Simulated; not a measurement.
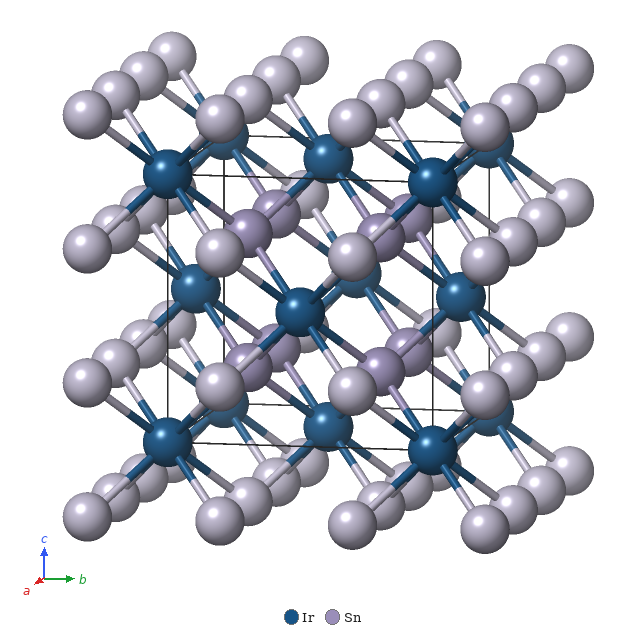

Shown here is a ball-and-stick view of the crystal, taken slightly off an axis. Lines trace the edges of the conventional unit cell. Every bond is drawn to its end, so some atoms lie outside the box, in fainter colours. Cell: a = 6.381 Å, b = 6.381 Å, c = 6.381 Å, α = 90.00°, β = 90.00°, γ = 90.00°.

Describe the crystal.

The structure is one of Sn$_{2}$Ir. The atoms follow space group Fm-3m (No. 225); the Bravais lattice is face-centred cubic. The prototype is fluorite (CaF₂ type). It has 12 atoms to the cell (8 Sn, 4 Ir). Each Ir atom is coordinated by eight Sn in a cubic arrangement at about 2.8 Å. Around each Sn lie four Ir in a tetrahedral arrangement at about 2.8 Å. The bonds build a three-dimensional framework.

Where the cell comes from: a structure as deposited in the Crystallography Open Database, scaled to 102.0 % of the listed volume. No relaxation was applied. An electronic-structure calculation with the program was run on it.

The run behind this (3 atoms in its input) needed 24 s of wall time on one thread (processor not recorded). The program was a development build.
